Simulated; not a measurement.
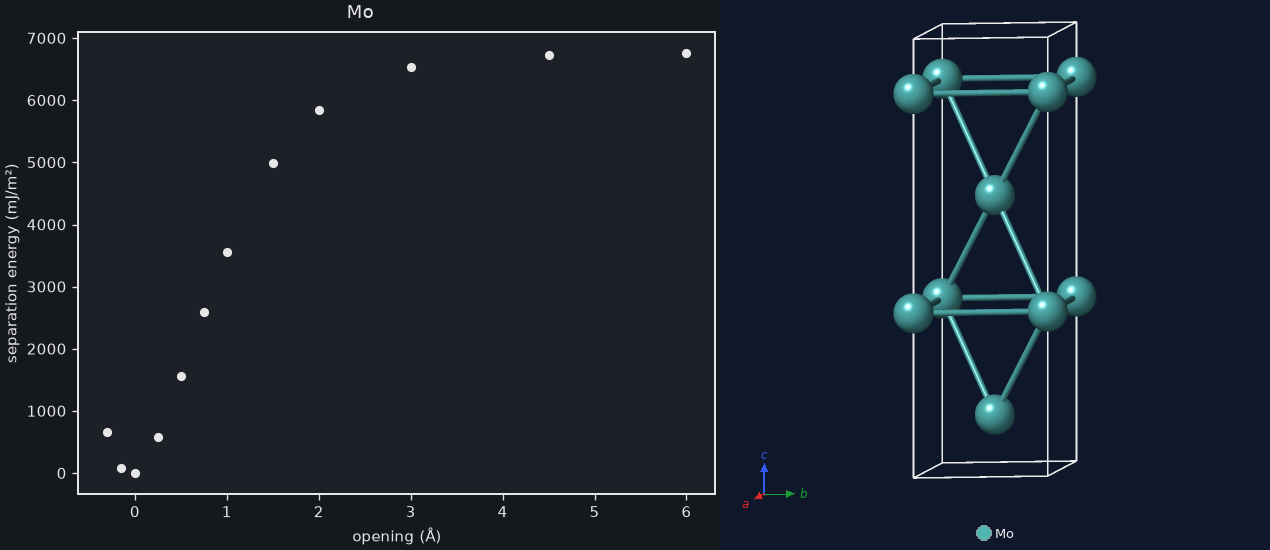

The plot gives the computed separation energy against opening for Mo, space group Im-3m (No. 229). The cell is drawn beside the plot.

The given structure:
```xyz
4
Lattice="-1.5710 1.5710 -1.5710 -1.5710 -1.5710 1.5710 0.0000 6.2840 6.2840" Properties=species:S:1:pos:R:3 pbc="T T T"
Mo    0.0000    5.4985    5.4985
Mo   -1.5710    0.7855    0.7855
Mo    0.0000    2.3565    2.3565
Mo   -1.5710    3.9275    3.9275
```

Method: rigid opening of a crystal across a plane by lengthening cell vector c along the normal, one cut a cell, unrelaxed, by plane-wave density functional theory with PAW datasets, free energies less that of the undisturbed cell; scalar-relativistic. Level: LDA, no spin polarisation.

wave cutoff 420 eV; k mesh 18×18×6; occupations Gaussian; smearing width 0.15 eV; k shift (0, 0, 0) (mesh steps); start as given; height of the cut 0 (fraction of cell vector c).

From this curve and the settings, what does the calculation give for the traction at the same points?

The traction goes from −61 GPa at opening −0.30 Å to 0 GPa at 6.00 Å, not monotonically, with a high of 42 GPa at 0.50 Å.

| opening (Å) | traction (GPa) |
| --- | --- |
| −0.30 | −61 |
| −0.15 | −20 |
| 0.00 | 8 |
| 0.25 | 34 |
| 0.50 | 42 |
| 0.75 | 41 |
| 1.00 | 35 |
| 1.50 | 22 |
| 2.00 | 12 |
| 3.00 | 3 |
| 4.50 | 0 |
| 6.00 | 0 |

Note: reference crystal is not relaxed.

Timing: 12 of the runs behind this (LDA single point; inputs of 4 atoms) needed 15 to 36 s of wall time each (median 26 s), on 2 threads of Arm Neoverse V1. Launch command: `dft run input.yaml --threads 2 --pin off --max-ram 5120MiB --backend cpu --events-out ev --progress --plain --runs-dir out`. The hosts were shared with other jobs. The program was a development build.
